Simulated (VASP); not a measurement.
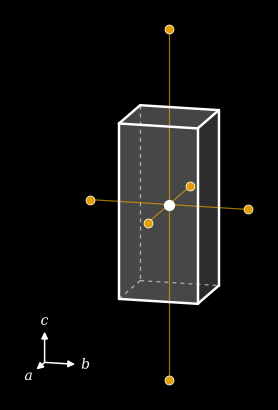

Crystal: SmCuSeO, a cell listed in the Materials Project, as set up for an electronic-structure calculation. The Wigner–Seitz cell of the crystal's lattice, with lines to the lattice points that define its faces. Geometry calculated from the standardised cell; symmetry tolerance 0.002 Å.

a = 3.970 Å, b = 3.970 Å, c = 8.787 Å, α = 90.00°, β = 90.00°, γ = 90.00°; lattice centring P.

### Which of Fedorov's five parallelohedra is it?

A parallelepiped: 6 faces (6 with 4 edges), 12 edges, 8 vertices. Its volume is that of the primitive cell, 138.5 Å³.

### Which lattice vectors do the faces bisect?

| example | length (Å) | faces | edges of each | area (Å²) |
| --- | --- | --- | --- | --- |
| a | 3.97 | 4 | 4 | 34.9 |
| c | 8.79 | 2 | 4 | 15.8 |

Timing: the PBE single point behind this (8 atoms in its input) took 18 min (wall time) on one MPI rank of Intel Xeon Platinum 8488C (Sapphire Rapids). Command: `mpirun -np 1 vasp_std > vasp.out`. The host was shared with other jobs, which can slow a run.
